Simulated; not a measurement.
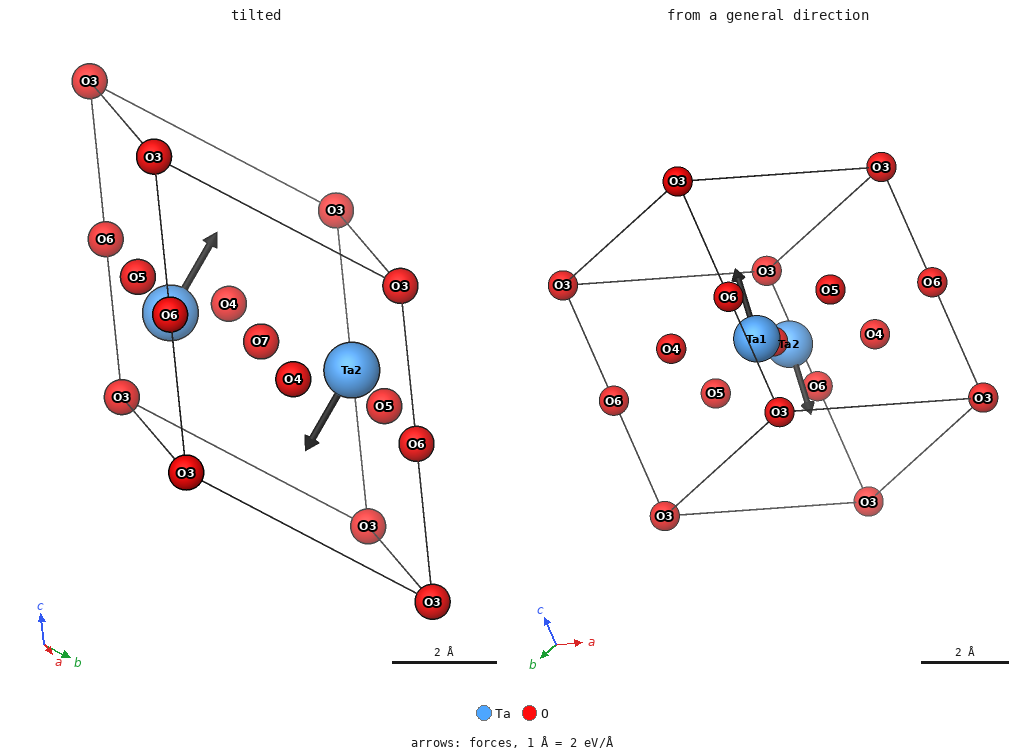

View slightly off an axis and from a general direction, drawn as a spheres-only model. Thin lines show the cell (the run's own, in a reduced setting), with boundary atoms drawn in all their periodic places. The arrows are the computed forces on the atoms.

System: Ta2O5. Computational set-up: DFT r2SCAN, scalar-relativistic, plane waves, PAW, a basis cut at 500 eV, k-points about 0.20 Å⁻¹ apart, Gaussian smearing of 0.05 eV, no spin polarisation.

**Could this be the end point of a relaxation?**

No. The atoms still feel forces of up to about 2.6 eV/Å, far above a usual threshold of 0.01 to 0.03 eV/Å.

**Name the atom under the greatest force.**

Ta1 and Ta2, about 2.6 eV/Å.

It derives from a structure listed in the Materials Project. The cell was then strained or its atoms displaced on purpose. The program was used for an electronic-structure calculation on it.

Timing: the r2SCAN single point behind this (7 atoms in its input) took 8.8 s of wall time on 2 threads of Intel Xeon 6975P-C (Granite Rapids), with a peak memory of 1.1 GiB. The host was shared, and the program was a development build.
